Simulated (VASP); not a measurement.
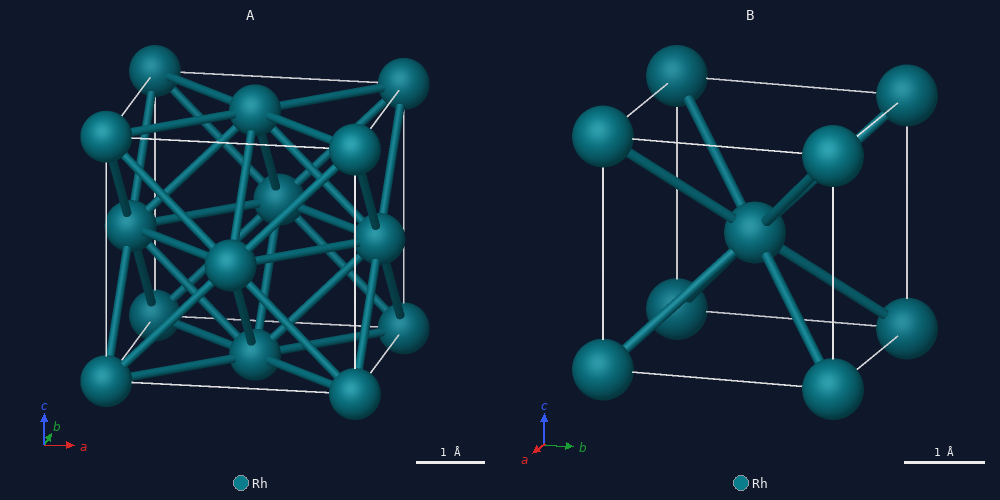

Two structures of Rh, each relaxed (cell and atoms) at zero pressure; conventional cells in solid outline, small ones repeated, each panel with its own scale. Alike in all runs: VASP 6.6.1; functional PBEsol; VASP's PAW PBE potentials, release 64 (Rh_pv); cutoff 600 eV; occupations gaussian, width 0.1 eV; no spin polarisation; no spin-orbit coupling.

> Give the type and space group of each panel.

A: face-centred cubic (Cu type), Fm-3m; B: body-centred cubic (W type), Im-3m.

> Which of these is lowest in energy, and how far above it do the others lie?

A, then B (+388 meV/atom), static energies at zero smearing.

> Collect the results in a table.

| panel | space group | E − E(lowest) (meV/atom) | volume (Å³/atom) |
| --- | --- | --- | --- |
| A | Fm-3m | 0 | 13.5 |
| B | Im-3m | 388 | 13.9 |

The starts are database entries or structure types tried for this composition, and the most stable form need not be among them.

Timing: of two timed runs behind this (PBEsol cell relaxation), the shorter took 39 s of wall time and the longer 57 s, on one MPI rank of Intel Xeon 6975P-C (Granite Rapids) or Intel Xeon Platinum 8488C (Sapphire Rapids). Launch command: `mpirun -np 1 vasp_std > vasp.out`. The hosts were shared with other jobs.
